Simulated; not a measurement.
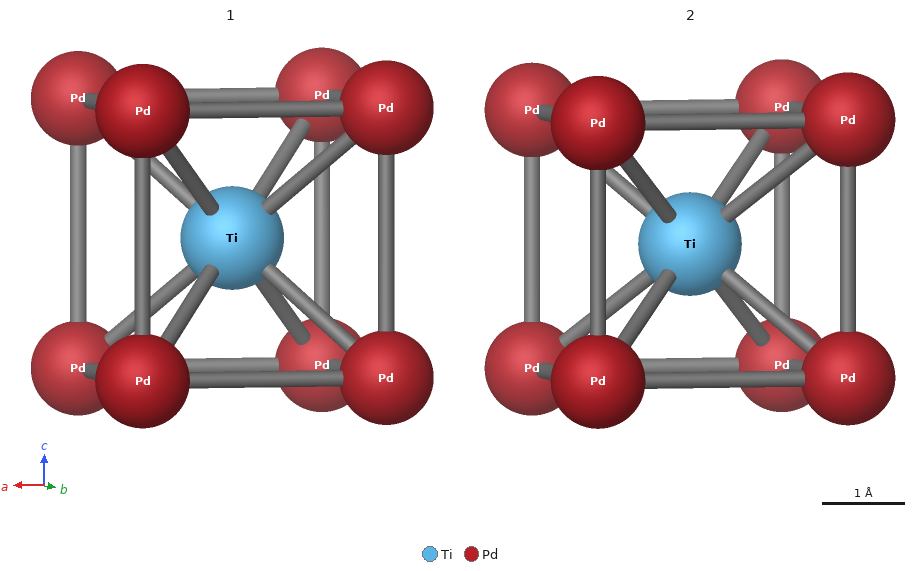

Two geometries of a crystal of TiPd (set up in Pm-3m): one is the relaxed structure, the other was perturbed away from it. A ball-and-stick model of the cell of the calculation, seen from a free direction.

The calculation used an electronic-structure code, DFT PBE, scalar-relativistic, plane waves, PAW. Settings: plane-wave cutoff 420 eV; k-point mesh 14 × 14 × 14; occupations gaussian; smearing width 0.1 eV; no spin polarisation.

Q: Which one is perturbed?

A: Structure 1 is the perturbed one. Uniaxial strain along c, +4.5 %, is applied. The a and b axes and the atoms are relaxed. It lowers the energy by 8.3 meV per atom. The pressure goes from 0.0 to 0.6 GPa. The principal stresses (compression positive) are 1.8 GPa along c and none across it. Both are metals. The volume changes by −0.6 %, with a = b 3.176 → 3.098 Å (−2.5 %), c 3.176 → 3.319 Å (+4.5 %). The atoms keep their places relative to the cell (all moves are under 0.005 Å). Some distances before and after: Ti–Ti 3.176 → 3.098 to 3.319 Å, Pd–Pd 3.176 → 3.098 to 3.319 Å. The space group (tolerance 0.01 Å) goes from Pm-3m (No. 221) to P4/mmm (No. 123).

Wall-clock times with 2 atoms in the input, where recorded: PBE single point, 3.6 s; PBE cell relaxation, 65 s. They ran on one thread (processor not recorded). The times give a sense of scale, and aren't a controlled comparison. The program was a development build.
